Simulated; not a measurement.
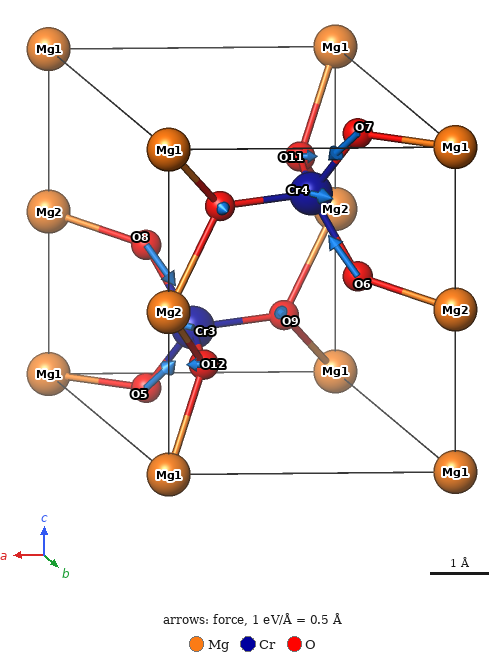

Starting geometry of solid MgCrO$_{4}$ (set up in Cmcm) with the computed forces as blue arrows. A ball-and-stick model of the cell of the calculation, seen from a free direction.

These are results of an electronic-structure code, DFT, PBE, plane-wave PAW, default files, scalar-relativistic, not measurements. (plane-wave cutoff 420 eV; k-point mesh 5 × 5 × 4; occupations fermi dirac; smearing width 0.02 eV; no spin polarisation; atoms relaxed in a fixed cell; force threshold 0.02 eV/Å; at most 60 steps)

Question: What follows when this structure is relaxed?

Answer: It isn't relaxed: the largest force vector, on O atoms, is 1.79 eV/Å. The final displacements follow the starting forces only in part (cosine between the two patterns 0.69). After 4 geometry steps the energy has fallen by 0.305 eV per cell of the calculation. The largest force component goes from 1.3 to 0.0033 eV/Å. The largest moves, 0.078 Å, are those of O atoms. By element the largest moves are O 0.078 Å, Cr 0.042 Å. Mg stays in place. The cell stays as it was. Near-neighbour distances that change, for instance: Mg–O 2.017 → 2.089 Å, Cr–O 1.660 → 1.615 Å, Mg–O 2.105 → 2.067 Å. Bond angles that change, for instance: O–Cr–O 103.2° → 109.9°, O–Mg–O 94.5° → 97.2°, O–Mg–O 85.5° → 82.8°. The space group stays Cmcm (No. 63).

The run behind this (12 atoms in its input) took 28 s (wall time) on one thread of Intel Xeon 6975P-C (Granite Rapids). The command was `dft run input.yaml --threads 1 --pin off --max-ram 2560MiB --backend cpu --events-out ev --progress --plain --runs-dir out`. The host was shared, so the time is rough. The program was a development build.
